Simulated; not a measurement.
**Single-point calculation, with input and output: Ta**

System: Ta (P6₃/mmc, 2 atoms in the cell).
Method: DFT r2SCAN, scalar-relativistic, plane waves, PAW, no spin polarisation.

The structure derives from a Materials Project entry. It belongs to a series of runs on one base structure; here: ratio of the length along z to the lengths across it x 0.85, volume and fractional coordinates fixed. Figures and captions count atoms from 1; the log counts them from 0 in places.

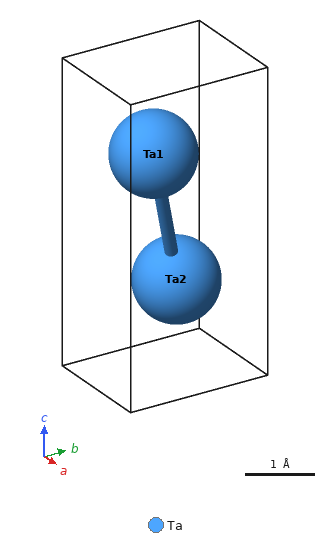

Fig. 1: The structure (ball-and-stick view of the cell of the calculation, seen slightly off an axis; atoms are numbered from 1 in the order of the input).

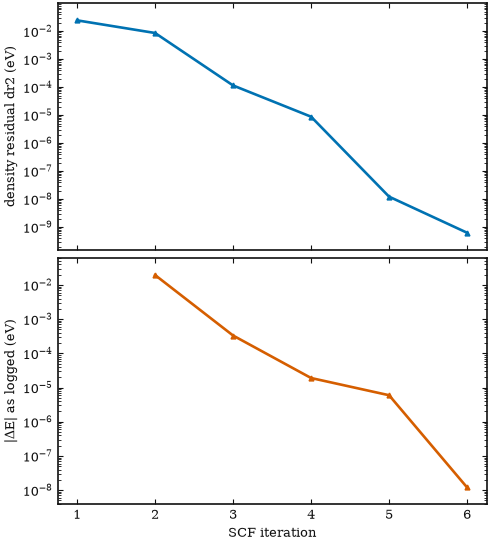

Fig. 2: Convergence of the self-consistent field: density residual dr2 and size of the energy change against the SCF iteration. The residual falls at every step.

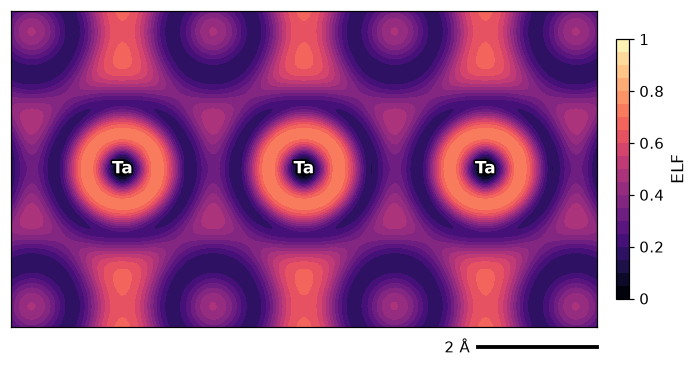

Fig. 3: Electron localisation function on the (010) plane of the conventional cell. Ta–Ta (3.06 Å): the ELF is about 0.30 at the midpoint (no localised pair between them).  The strong features right at Ta lie inside the PAW spheres (semicore, d or f shells) and say nothing about bonding. The plotted fields are those of the smooth pseudo-waves, so they aren't physical inside the PAW spheres.

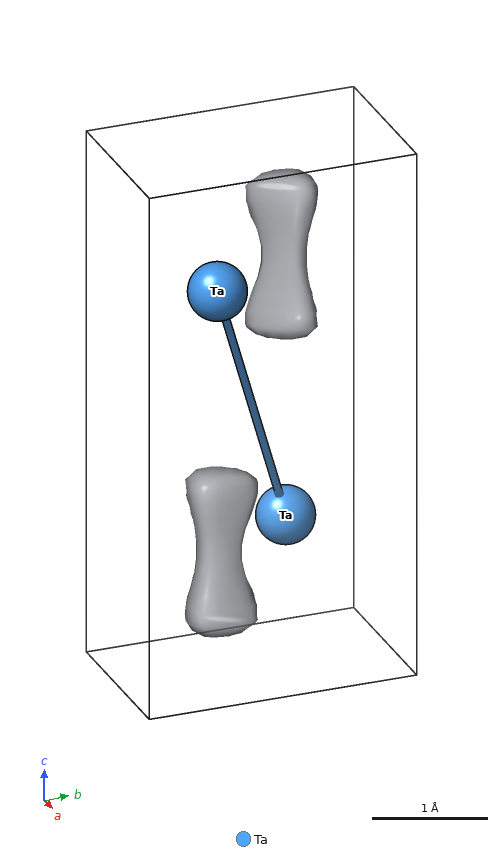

Fig. 4: Isosurface of the electron localisation function at 0.6 (grey), seen slightly off an axis. Only the valence region is drawn (cores and ρ < 0.01 e/Å³ removed). Sticks mark near contacts. The outline is the cell set on symmetry axes. Along the contacts the grid gives the following. Ta–Ta (2.92 Å): the ELF is about 0.30 at the midpoint; no localised pair between them. Ta–Ta (3.06 Å): the ELF is about 0.30 at the midpoint (no localised pair between them).

These pictures come from the run below.

Input file
```yaml
crystal:
  lattice:
    - [3.0618276416, 0.0, 0.0]
    - [-1.5309138208, 2.6516205196, 0.0]
    - [0.0, 0.0, 4.6357860716]
  atoms:
    - { symbol: Ta, position: [0.6666666667, 0.3333333333, 0.75] }
    - { symbol: Ta, position: [0.3333333333, 0.6666666667, 0.25] }
basis:
  ecutwfc: 500
kpoints:
  mp_grid: { grid: [24, 24, 10] }
hamiltonian:
  xc: r2scan
scf:
  occupations: { method: gaussian, width: 0.15 }
output:
  forces: true
  stress: true
  eigenvalues: true
  write_density: true
  write_potential: true
  elf: true
  volumetric_format: npy
```

Run as:
```bash
dft run input.yaml --threads 1 --pin off --max-ram 2560MiB --backend cpu --events-out ev --progress --plain --runs-dir out
```

The program's output
```
Engine: dft, x86_64-unknown-linux-gnu
Pseudopotentials: kind: paw
Pseudopotential: Ta, paw, valence charge 13, recommended cutoff 500 eV (meta_gga), Ta.paw
Functional definition: r2SCAN
  parameter k0 = 0.174
  parameter k1 = 0.065
  parameter a1 = 4.9479
  exchange = r2scan_x(k0 = k0, k1 = k1, a1 = a1)
  correlation = r2scan_c
Crystal: 2 atoms, lattice volume = 37.637 Å³
Basis set: ecut = 500 eV, 953 PW (Γ), exchange–correlation on 96×96×144 points (64 copies of the dense FFT grid, shifted against one another)
Bands: 17, of which v1, the nominal top of the filled ones, is band 13 counted from 1 (12 counted from 0)
Symmetry: 24 space group operations
Space group: P63/mmc (ITA 194), of the structure as read, at distance tolerance 3.4e-5 Å
k-points: 366 of 5760
Non-local potential: Ta, projectors of the file, l = 0: 3, l = 1: 2, l = 2: 2, l = 3: 1
PAW form: soft (Blöchl's): semilocal exchange-correlation on the pseudo side does not see the compensation charge
PAW frozen core: Ta, regenerated for the run's functional (the file was generated under x = pbe(κ = 0.804, μ = 0.2195149727645171), c = pbe(β = 0.06672455060314922))
PAW one-centre angular grid: Ta, 590 points (default); XC on 160 Gauss nodes
Initial density: superposition of atomic densities (neutral atoms: chi_scale 0, normalization atom), corrected by the library's trained network
Initial wavefunctions: pseudopotential atomic-orbital guess
Functional: x = r2scan, c = r2scan; τ floored in thin density (d = 2e-4 eV/Å³)
SCF iter   1: F=—  HF=-19887.761442 eV  |F-HF|=—  |Δ(HF+E_count)|=         —  Δρ=9.18e-3  dr2=2.44e-2  dr2_τ=2.91e-2  ethr=1.77e-3  ⟨swp⟩=5.1  Hψ=29702  notcnv=0
preconditioner: auto → none  [metal: Δε(μ)=0.003 eV  Ē_g=4.767 eV  σ=0.150 eV  W_gap=0.01  n_scr=8 (ndim 8)  ℏωp=19.1 eV  f_vac=0.000  D(μ)=2.55/eV (n_scr^D=22)  sad-step TF]
SCF iter   2: F=—  HF=-19887.780932 eV  |F-HF|=—  |Δ(HF+E_count)|=   1.95e-2  Δρ=5.38e-3  dr2=8.62e-3  dr2_τ=6.75e-4  ethr=9.38e-5  ⟨swp⟩=2.4  Hψ=10529  notcnv=0
SCF iter   3: F=—  HF=-19887.780601 eV  |F-HF|=—  |Δ(HF+E_count)|=   3.32e-4  Δρ=5.88e-4  dr2=1.15e-4  dr2_τ=1.48e-5  ethr=3.31e-5  ⟨swp⟩=2.1  Hψ=8248  notcnv=0
SCF iter   4: F=—  HF=-19887.780620 eV  |F-HF|=—  |Δ(HF+E_count)|=   1.90e-5  Δρ=2.20e-4  dr2=8.79e-6  dr2_τ=1.19e-6  ethr=4.43e-7  ⟨swp⟩=2.9  Hψ=11034  notcnv=0
SCF iter   5: F=—  HF=-19887.780626 eV  |F-HF|=—  |Δ(HF+E_count)|=   5.96e-6  Δρ=8.85e-6  dr2=1.22e-8  dr2_τ=2.16e-8  ethr=3.38e-8  ⟨swp⟩=3.0  Hψ=11694  notcnv=0
SCF iter   6: F=-19887.780626 eV  HF=-19887.780626 eV  |F-HF|=6.18e-10  |Δ(HF+E_count)|=   1.20e-8  Δρ=2.17e-6  dr2=6.27e-10  dr2_τ=2.69e-10  ethr=4.71e-11  ⟨swp⟩=6.1  Hψ=36893  notcnv=0
SCF 1 converged in 6 iterations: F = -19887.780626 eV  dr2 = 6.27e-10
  greatest PAW one-centre occupation: 0.998 electrons in one spin orbital (limit 2), on the Ta atom at site 1 (counted from 0), in its partial waves of l = 0
SCF converged after 6 iterations
Free energy (F): -19887.780626 eV
Harris-Foulkes:  -19887.780626 eV  (|F-HF|=6.18e-10)
Internal energy: -19887.751738 eV  (E = F + TS)
E sigma→0 (E₀):  -19887.766182 eV
Entropy (-TS):   -0.028888 eV (-14.444 meV/atom)
Fermi energy:    18.200972 eV
--- Per-component energies (eV) ---
  E_band       = -255.524673
  E_kinetic    = 731.997538
  E_local      = -1151.491381  (includes V_loc(G=0)·N_el)
  E_nonlocal   = 29.392716
  E_hartree    = 397.526254
  E_xc         = -407.791537
  E_vxc        = -442.663515  (∫ρ·V_xc dr)
  E_paw        = -16845.493186  (= ΣΔE_a)
  E_vpaw       = -240.186007  (= ΣTr[D̂ρ^β])
  E_aug_tail   = 0.000162  (compensation charges beyond the density's cutoff)
  E_vtau       = 22.373582  (kinetic-family band-sum trace: ∫τ·v_τ [+ j·A + Jᵃ·Aᵃ] dr)
  E_ewald      = -2640.379743
  E_core_change = -1.512561  (= ΣΔE_core)
  E_smearing   = -0.028888  (= −TS)
  E_closure    = 0.000000  (closes the sum)
  Σ components = -19887.780626   (vs F -19887.780626, Δ=0.00e0)
--- Forces (eV/Å), atoms counted from 1 ---
  atom   1  Ta     0.00000000     0.00000000     0.00000000
  atom   2  Ta    -0.00000000    -0.00000000    -0.00000000
  max |Σ_I F_I| component: 2.31e-17 eV/Å
--- Stress (GPa, compression-positive) ---
       -7.230253       0.000000      -0.000000
       -0.000000      -7.230253      -0.000000
       -0.000000      -0.000000       6.005751
  P = ⅓ Tr σ = -2.8183 GPa (-28.183 kbar)
--- Band table (eV; the first three rows and the last of 366) ---
  k-point 0: bands = ["-51.3742", "-51.2436", "-17.8011", "-16.9845", "-16.9845", "-16.7787", "-16.7787", "-16.5541", "9.4631", "13.3261", "18.3946", "18.3946", "19.2783", "19.3565", "19.4351", "19.4351", "19.8253"]
  k-point 1: bands = ["-51.3711", "-51.2469", "-17.7728", "-16.9795", "-16.9795", "-16.7838", "-16.7838", "-16.5872", "9.5808", "13.3151", "18.2935", "18.2935", "19.0298", "19.2548", "19.3231", "19.3231", "20.0531"]
  k-point 2: bands = ["-51.3619", "-51.2562", "-17.6902", "-16.9650", "-16.9650", "-16.7986", "-16.7986", "-16.6826", "9.9246", "13.2473", "18.1233", "18.1233", "18.4628", "18.9698", "19.0436", "19.0436", "20.5937"]
  k-point 365: bands = ["-51.2568", "-51.2568", "-17.6176", "-17.6176", "-17.3307", "-17.3307", "-16.7923", "-16.7923", "15.4304", "15.4304", "15.7493", "15.7493", "17.2595", "17.2595", "20.2129", "20.2129", "22.8357"]
```

Summary

- outcome: converged
- space group (tolerance 0.01 Å): P6₃/mmc (194)
- electrons treated: 26
- free energy: −19887.7806 eV
- Fermi energy: 18.201 eV
- gap on the k-point mesh: none (metallic)
- pressure: −2.82 GPa
- largest force (length of the vector): under 0.001 eV/Å
- hardware: 1 thread of Intel Xeon @ 2.50GHz (Skylake/Cascade Lake), 192 GiB of memory available, shared host
- wall time: 36 s
- peak memory: 0.64 GiB

Spin–orbit coupling is left out, which matters for Ta.
